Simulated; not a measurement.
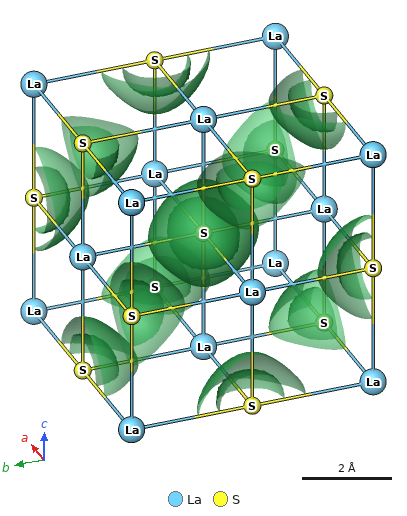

Figure 1: LaS. Density of the crystal less the sum of free-atom densities: green surfaces at +0.03, none at −0.03 e/Å³, in the conventional cell seen at an oblique angle (the regions close to the nuclei are left out). Cores are masked to 1.0 Å (La) and 0.7 Å (S).

Space group Fm-3m.

The calculation used an electronic-structure code, DFT PBE, scalar-relativistic, plane waves, PAW.

In a PAW calculation such maps are meaningful between the atoms, not at the nuclei.

Question: Read the map: where is density gained and where lost?

Answer: La–S (2.93 Å): Δρ is +0.017 e/Å³ at the midpoint, so little or no bond charge builds up halfway.
- Over the whole cell, outside the masked cores, the largest gain, 0.04 e/Å³, lies 1.1 Å from a sulfur nucleus, and the largest loss, 0.019 e/Å³, lies 1.7 Å from a lanthanum nucleus and 2.3 Å from a sulfur one.
- The rearranged charge, half the integral of |Δρ|, is about 0.19 e an atom.
- Bader charges: La +1.50 and S −1.50 e.

Question: Metal or insulator at this level?

Answer: It is a metal at this level of theory.

Cost of the run: 8.3 s on 1 thread of Arm Neoverse V2, with other jobs on the host, peak memory 0.33 GiB.
